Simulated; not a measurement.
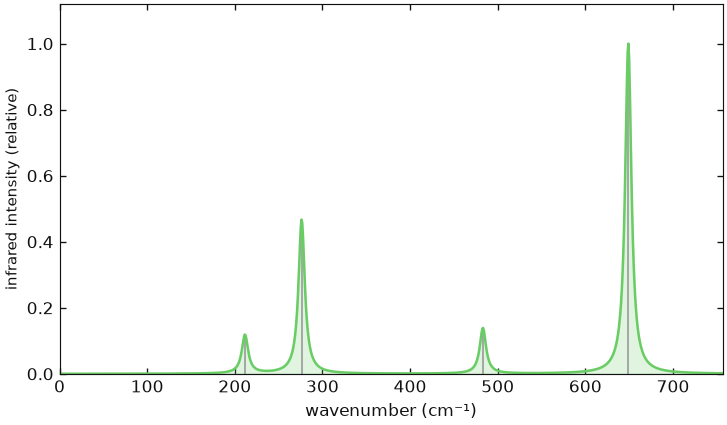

The figure shows the infrared spectrum of the zone-centre phonons for MgAl₂C₂, space group P-3m1 (No. 164). Lines are broadened by Lorentzians of 8.7 cm⁻¹ full width; the spectrum is scaled to its strongest line. These are zero-field (TO) frequencies; inactive modes don't show.

The given structure:
```cif
data_structure
_symmetry_space_group_name_H-M 'P 1'
_symmetry_Int_Tables_number 1
_cell_length_a 3.3642
_cell_length_b 3.3642
_cell_length_c 5.7599
_cell_angle_alpha 90.000
_cell_angle_beta 90.000
_cell_angle_gamma 120.000
_cell_volume 56.46
loop_
_atom_site_label
_atom_site_type_symbol
_atom_site_fract_x
_atom_site_fract_y
_atom_site_fract_z
_atom_site_occupancy
Mg1 Mg 0.00000 0.00000 0.00000 1
Al1 Al 0.33333 0.66667 0.34989 1
Al2 Al 0.66667 0.33333 0.65011 1
C1 C 0.33333 0.66667 0.72967 1
C2 C 0.66667 0.33333 0.27033 1
```

How it was computed, with an electronic-structure code: infrared-active and silent optical phonons at the zone centre of an insulator with atoms at rest in the given cell, intensity summed over the level, zero macroscopic field, imaginary frequencies are negative; PAW. Level: LDA, no spin polarisation.

```json
{"setting": "wave cutoff", "value": "420 eV"}
{"setting": "k mesh", "value": "12×12×6"}
{"setting": "occupations", "value": "fixed"}
{"setting": "volume relative to the relaxed cell", "value": "1.02"}
```

**Which are the strongest infrared lines?**

The strongest infrared line is at 649.0 cm⁻¹, followed by 276.3 (47 % of it), 483.1 (14 % of it) and 211.6 (12 % of it).

The computed values:

| frequency (cm⁻¹) | degeneracy | infrared ((D/Å)²/amu) |
| --- | --- | --- |
| 211.6 | 2 | 11.4 |
| 276.3 | 1 | 45.4 |
| 303.0 | 2 | 0 |
| 378.5 | 1 | 0 |
| 483.1 | 1 | 13.5 |
| 572.0 | 1 | 0 |
| 644.5 | 2 | 0 |
| 649.0 | 2 | 97.2 |

Run time: the LDA phonon run behind this took 4 min (wall time) on one thread of Arm Neoverse V2, with a peak memory of 1.3 GiB. The command was `dft run input.yaml --threads 1 --pin off --max-ram 3072MiB --backend cpu --events-out ev --progress --plain --runs-dir out`. The host was shared with other jobs. The program was a development build.
